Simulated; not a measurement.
Here is a crystal structure:

```
Sn O
1.0
     4.76897    0.00000    0.00000
     0.00000    4.76897    0.00000
     0.00000    0.00000    3.21207
Sn O
2 4
Cartesian
  0.0000 0.0000 0.0000
  2.3845 2.3845 1.6060
  1.4606 1.4606 0.0000
  0.9239 3.8451 1.6060
  3.3083 3.3083 0.0000
  3.8451 0.9239 1.6060
```

### Characterise the structure given above.

The solid is SnO2. The atoms follow space group P4_2/mnm (No. 136); the Bravais lattice is primitive tetragonal. It belongs to the family called rutile. Atoms per cell: 6 (2 Sn, 4 O). Around each Sn lie six O in a distorted octahedral arrangement at 2.07 Å. Each O has three Sn at 2.07 Å. The bonds build a three-dimensional framework.

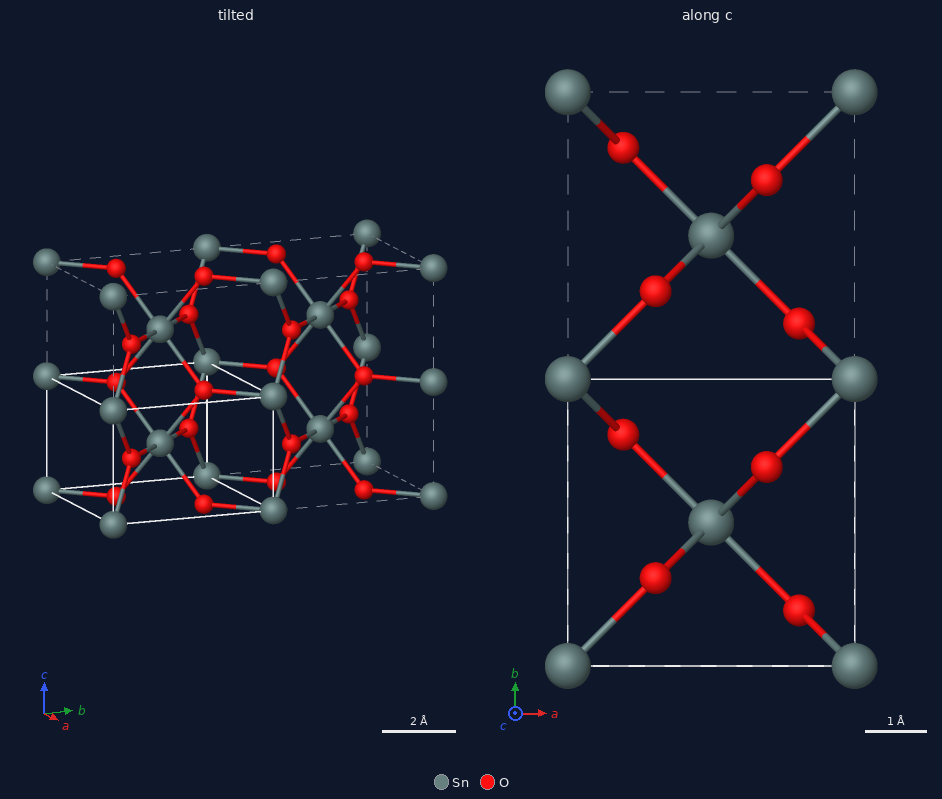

Shown here is a ball-and-stick view of the crystal, taken slightly off an axis and along the c axis. The solid frame is a single conventional unit cell within a 1×2×2 block. Colours: tin teal, oxygen red.

The structure was taken from a measured structure from the Crystallography Open Database. This is the structure after a relaxation with DFT PBEsol, scalar-relativistic, plane waves, PAW.

A run of the PBEsol cell relaxation behind this (6 atoms in its input) took 16 s on 4 threads of Arm Neoverse V1, with a peak memory of 0.44 GiB. Launch command: `dft run input.yaml --threads 4 --pin off --max-ram 9216MiB --backend cpu --events-out ev --progress --plain --runs-dir out`. The host was shared, so the time is rough. The program was a development build.
